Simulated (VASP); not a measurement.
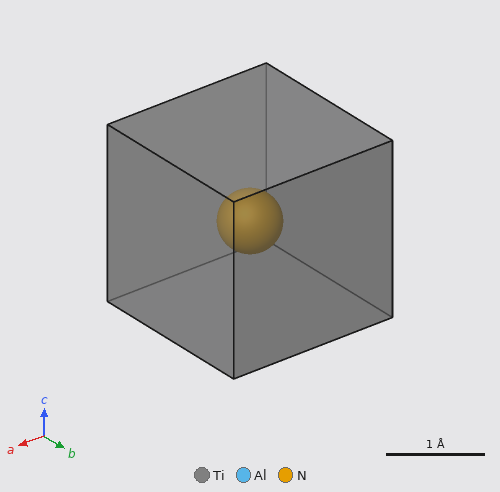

The polyhedron is the computed Voronoi (Dirichlet) cell of the central atom: each face lies in the plane that bisects the line to a neighbour. Central atom: N (1b) in Ti3AlN; faces take the colour of the neighbour behind them. Origin: coordinates from a relaxation with VASP Kohn-Sham DFT of a periodic cell, RPBE, VASP PAW PBE potentials, soft in VASP.

Ti3AlN, space group Pm-3m (No. 221), a = 4.156 Å, b = 4.156 Å, c = 4.156 Å, α = 90.00°, β = 90.00°, γ = 90.00°

| site | Wyckoff | x | y | z |
| --- | --- | --- | --- | --- |
| Ti | 3c | 0.0000 | 0.5000 | 0.5000 |
| Al | 1a | 0.0000 | 0.0000 | 0.0000 |
| N | 1b | 0.5000 | 0.5000 | 0.5000 |

> What is the volume of this Voronoi cell?

9.0 Å³, against a mean of 14.4 Å³ per atom in this structure.

> Give the Voronoi index ⟨n3,n4,n5,n6,…⟩ (numbers of faces with 3, 4, 5, 6 … edges).

6 faces, index ⟨0,6,0,0⟩: a cube.

> Tabulate the neighbours by distance and solid angle.

```json
{"neighbour": "Ti", "faces": "6", "distance (Å)": "2.08", "solid angle (% of sphere)": "100.0"}
```

The RPBE cell relaxation behind this (5 atoms in its input) needed 5 min of wall time on one MPI rank of Intel Xeon 6975P-C (Granite Rapids). The host was shared with other jobs.
